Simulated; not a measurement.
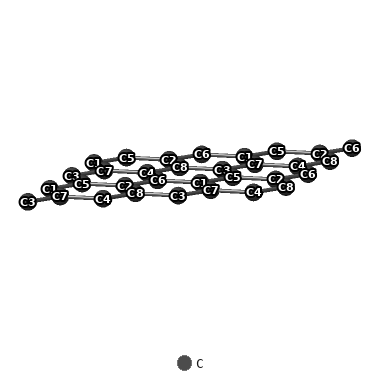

The system is H on a two-dimensional sheet of C (8 atoms of substrate and one adsorbate in a 2 × 2 cell); the picture shows it without the atoms that are moved over the map. H is moved along a line over the surface and along the normal, above a rigid substrate. Coordinates scanned: (1) position of H9 along the first surface vector, from above C1; (2) height of H9 above the plane of C1. The scan uses a 6 × 7 grid; 26 points were computed and 13 follow by symmetry. At 3 points there is no value (left out of the scan, as a rule where atoms come close). Points are written as (first, second). Energies: eV, counted from the lowest grid point. Energies and slopes of some neighbouring points disagree (a jump in structure or state, or too coarse a mesh). Theory: DFT PBE+D3(BJ), scalar-relativistic, plane waves, PAW. Settings: cutoff 420 eV, k-mesh 6×6×1, gaussian smearing 0.1 eV, spin-polarised.

Range: position of H9 along the first surface vector from 0.00 to 2.05 Å; height of H9 above the plane of C1 from 0.25 to 2.83 Å.

> Predict the map.

The lowest grid point is at (1.23 Å, 2.83 Å) [nearest 1 C at 2.92 Å]. It lies at the edge of the scanned range, so the true minimum may lie outside. Some other grid points that lie below all their computed neighbours, which need not make them true minima: (0.00 Å, 1.23 Å) [nearest 1 C at 1.23 Å] (0.10 eV higher). The highest grid point, (0.00 Å, 0.58 Å) [nearest 1 C at 0.58 Å], lies 15.4 eV above the lowest.

```tsv
second ↓, first →	0.00	0.41	0.82	1.23	1.64	2.05
2.83	0.0	0.0	0.0	0.0	0.0	0.0
2.13	0.1	0.1	0.1	0.1	0.1	0.1
1.63	0.3	0.4	0.4	0.4	0.4	0.4
1.23	0.1	0.3	0.5	0.6	0.5	0.3
0.90	1.4	1.0	0.8	0.9	0.8	1.0
0.58	15.4	7.4	2.9	3.0	2.9	7.4
0.25	–	–	7.1	7.6	7.1	–
```

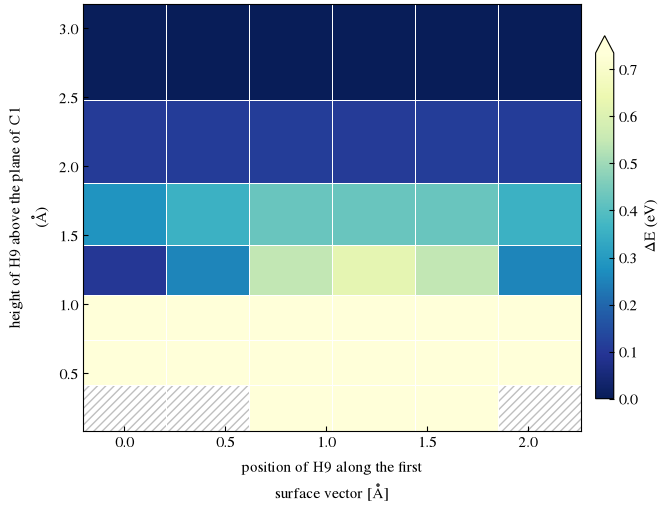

Drawn: one coloured cell a grid point, one colour for all values above the top of the scale, hatched blanks where no value was computed.

The whole map (26 points run) took 6 min on 1 thread of AMD EPYC 9R45 96-Core Processor (Zen 5) (shared host).

PAW datasets: the set soft_1.
